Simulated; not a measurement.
## Energy of WSe2 along an even scaling of the cell

System: WSe2 (P6₃/mmc, 6 atoms in the cell).
Method: DFT, PBEsol, all-electron LAPW, scalar-relativistic, no spin polarisation.

The 8 runs differ only in the geometry, by an even scaling of the cell at fixed fractional positions. The structure derives from an entry of the Crystallography Open Database.

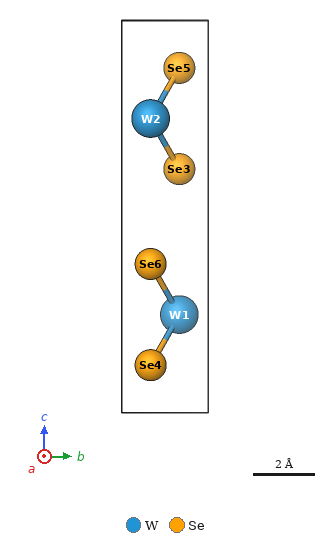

Figure 1. The structure of run 5 (ball-and-stick view of the cell of the calculation, along the a axis; atoms are numbered from 1 in the order of the input).

### Input of run 5
```yaml
crystal:
  lattice:
    - [3.3009287582, 0.0, 0.0]
    - [-1.650464379, 2.8586881606, 0.0]
    - [0.0, 0.0, 13.0130900175]
  atoms:
    - { symbol: W, position: [0.3333333333, 0.6666666667, 0.25] }
    - { symbol: W, position: [0.6666666667, 0.3333333333, 0.75] }
    - { symbol: Se, position: [0.3333333333, 0.6666666667, 0.621] }
    - { symbol: Se, position: [0.6666666667, 0.3333333333, 0.121] }
    - { symbol: Se, position: [0.3333333333, 0.6666666667, 0.879] }
    - { symbol: Se, position: [0.6666666667, 0.3333333333, 0.379] }
kpoints:
  mp_grid: { grid: [11, 11, 3] }
  band_path:
    path:
      - [0.0, 0.0, 0.0]
      - [0.5, 0.0, 0.0]
      - [0.3333333333, 0.3333333333, 0.0]
      - [0.0, 0.0, 0.0]
      - [0.0, 0.0, 0.5]
      - [0.5, 0.0, 0.5]
      - [0.3333333333, 0.3333333333, 0.5]
      - [0.0, 0.0, 0.5]
      - [0.5, 0.0, 0.5]
    npoints: 5
scf:
  occupations: { method: fermi_dirac, width: 0.08 }
hamiltonian:
  xc: pbesol
  pseudopotentials: { kind: all_electron, lapw: { basis_error: 0.0005 } }
output:
  forces: true
  stress: true
  eigenvalues: true
```

Command:
```bash
dft run input.yaml --threads 2 --pin off --max-ram 8192MiB --backend cpu --events-out ev --progress --plain --runs-dir out
```

Run 6 differs from it as follows:
```diff
-    - [3.3009287582, 0.0, 0.0]
-    - [-1.650464379, 2.8586881606, 0.0]
-    - [0.0, 0.0, 13.0130900175]
+    - [3.3117871547, 0.0, 0.0]
+    - [-1.6558935773, 2.8680918078, 0.0]
+    - [0.0, 0.0, 13.055896543]
```

### Results, with one run withheld

| run | volume per atom (Å³) | free energy per atom, from the lowest run given (meV) | pressure (GPa) |
| --- | --- | --- | --- |
| 1 | 19.048 | 26.69 | 8.61 |
| 2 | 19.453 | 9.60 | 4.98 |
| 3 | 19.858 | 1.21 | 1.72 |
| 4 | 20.061 | 0.00 | 0.22 |
| 5 | 20.466 | 3.01 | −2.55 |
| 6 | 20.669 | ? | ? |
| 7 | 21.074 | 19.74 | −6.17 |
| 8 | 21.479 | 38.05 | −8.27 |

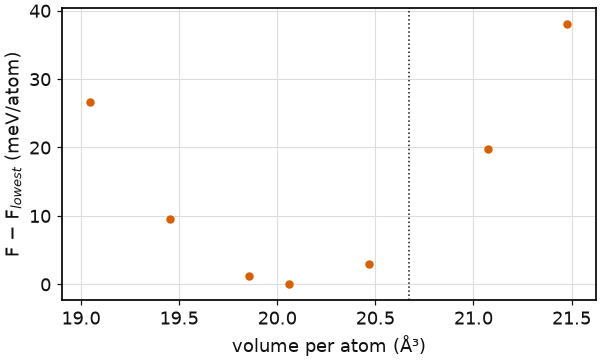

Figure 2. Free energy per atom of the runs given; the dotted line marks run 6.

What should run 6 give?

A cubic polynomial in V^(−2/3) (the Birch–Murnaghan form), fitted to the 7 runs given, misses them by under 0.01 meV per atom. With x = V^(−2/3) − 0.13492 Å⁻², it reads F = 0.14554 − 863.51 x + 1.1042e+06 x² + 1.7273e+06 x³ (meV per atom). At run 6 it gives 7.05 meV per atom, and the run itself gives 7.05. The slope of the fit gives a pressure −dF/dV of −3.82 GPa there, and the run prints −3.82 GPa. The fit has its minimum at 20.091 Å³ per atom, where V d²F/dV² gives 144 GPa. Cell shape and fractional positions are held, so this is the stiffness under even scaling; the relaxed bulk modulus wasn't computed and can be far lower in a crystal of layers, chains or molecules like this one.

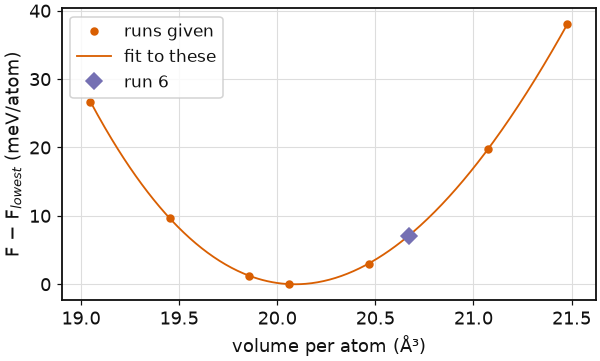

Figure 3. The fit and the withheld run.

### Output, shortened to warnings, some set-up lines, iterations and results (run 6)
```
Basis set: ecut = 332.0973964809421 eV, 1683 PW (Γ), exchange–correlation at level 2
Symmetry: 24 space group operations
k-points: 32 of 363
Initial density: superposition of atomic densities (chi_scale 0.1, normalization cell, long waves kept (reshape's long-wave potential 0.10 eV rms))
[...]
SCF iter   1: F=—  HF=-1142475.302927 eV  |F-HF|=—  |Δ(HF+E_count)|=         —  Δρ=2.65e-2  dr2=1.51e0  ethr=8.19e-4  ⟨swp⟩=2.1  Hψ=21800  notcnv=0
SCF iter   2: F=—  HF=-1142474.825317 eV  |F-HF|=—  |Δ(HF+E_count)|=   4.78e-1  Δρ=1.31e-2  dr2=3.50e-1  ethr=8.19e-4  ⟨swp⟩=2.0  Hψ=11041  notcnv=0  defer=1
SCF iter   3: F=—  HF=-1142474.804425 eV  |F-HF|=—  |Δ(HF+E_count)|=   2.09e-2  Δρ=8.62e-3  dr2=2.22e-1  ethr=1.90e-4  ⟨swp⟩=2.1  Hψ=10889  notcnv=0
SCF iter   4: F=—  HF=-1142474.737027 eV  |F-HF|=—  |Δ(HF+E_count)|=   6.74e-2  Δρ=2.67e-3  dr2=1.27e-2  ethr=6.88e-6  ⟨swp⟩=2.0  Hψ=17504  notcnv=0
SCF iter   5: F=—  HF=-1142474.737488 eV  |F-HF|=—  |Δ(HF+E_count)|=         —  Δρ=1.22e-3  dr2=3.03e-3  ethr=6.88e-6  ⟨swp⟩=2.0  Hψ=10436  notcnv=0
SCF iter   6: F=—  HF=-1142474.737425 eV  |F-HF|=—  |Δ(HF+E_count)|=   6.29e-5  Δρ=3.53e-4  dr2=1.96e-4  ethr=1.65e-6  ⟨swp⟩=2.0  Hψ=10436  notcnv=0
SCF iter   7: F=—  HF=-1142474.737572 eV  |F-HF|=—  |Δ(HF+E_count)|=   1.47e-4  Δρ=1.15e-4  dr2=3.61e-5  ethr=1.07e-7  ⟨swp⟩=3.0  Hψ=10571  notcnv=0
SCF iter   8: F=—  HF=-1142474.737583 eV  |F-HF|=—  |Δ(HF+E_count)|=   1.07e-5  Δρ=3.36e-5  dr2=2.33e-6  ethr=1.96e-8  ⟨swp⟩=3.0  Hψ=10594  notcnv=0
SCF iter   9: F=—  HF=-1142474.737582 eV  |F-HF|=—  |Δ(HF+E_count)|=   2.77e-7  Δρ=1.71e-5  dr2=8.51e-7  ethr=1.26e-9  ⟨swp⟩=3.0  Hψ=10582  notcnv=0
SCF iter  10: F=-1142474.737583 eV  HF=-1142474.737583 eV  |F-HF|=3.21e-8  |Δ(HF+E_count)|=   2.51e-7  Δρ=4.52e-6  dr2=3.89e-8  ethr=4.62e-10  ⟨swp⟩=3.0  Hψ=10609  notcnv=0
SCF 1 converged in 10 iterations: F = -1142474.737583 eV  dr2 = 3.89e-8
NSCF: frozen V_eff on 41 k-points
SCF converged after 10 iterations
Free energy (F): -1142474.737583 eV
Harris-Foulkes:  -1142474.737583 eV  (|F-HF|=3.21e-8)
Internal energy: -1142474.737466 eV  (E = F + TS)
E sigma→0 (E₀):  -1142474.737524 eV
Entropy (-TS):   -0.000117 eV (-0.019 meV/atom)
Fermi energy:    15.009731 eV
--- Per-component energies (eV) ---
  E_band       = -15862.996205
  E_kinetic    = 1253946.500898
  E_xc         = -26808.818635
  E_electrostatic = -2369612.419730  (all electrons and nuclei)
  E_smearing   = -0.000117  (= −TS)
  E_closure    = 0.000000  (closes the sum)
  E_atoms      = -1142431.291971  (free atoms, spherical and without spin; not in F)
  Σ components = -1142474.737583   (vs F -1142474.737583, Δ=0.00e0)
  Basis errors (estimates in eV, not in F): energy 2.3e-4 per atom: plane waves 2.0e-4 (1.1e-4 summed), levels above the bands 1.1e-57, relativity 1.4e-8, radial functions 2.2e-5, core shells 6.0e-8; eigenvalues (radial functions only) 7.3e-7; not estimated: angular momenta, meshes, grids; target …
--- Forces (eV/Å), atoms counted from 1 ---
  atom   1  W     -0.00000000     0.00000000     0.00000000
  atom   2  W      0.00000000    -0.00000000     0.00000000
  atom   3  Se    -0.00000000     0.00000000     0.43896730
  atom   4  Se     0.00000000    -0.00000000     0.43896730
  atom   5  Se     0.00000000     0.00000000    -0.43896730
  atom   6  Se    -0.00000000    -0.00000000    -0.43896730
  max |Σ_I F_I| component: 5.55e-17 eV/Å
--- Stress (GPa, compression-positive) ---
       -4.014282       0.000000       0.000000
        0.000000      -4.014282       0.000000
        0.000000       0.000000      -3.436364
  P = ⅓ Tr σ = -3.8216 GPa (-38.216 kbar)
```

Notes: Spin–orbit coupling is left out, which matters for W.

Time and hardware: 8 timed runs behind this (inputs of 6 atoms) took 77 to 85 s of wall time each (median 81 s), on 2 threads of Intel Xeon Platinum 8488C (Sapphire Rapids). The hosts were shared with other jobs. The program was a development build.
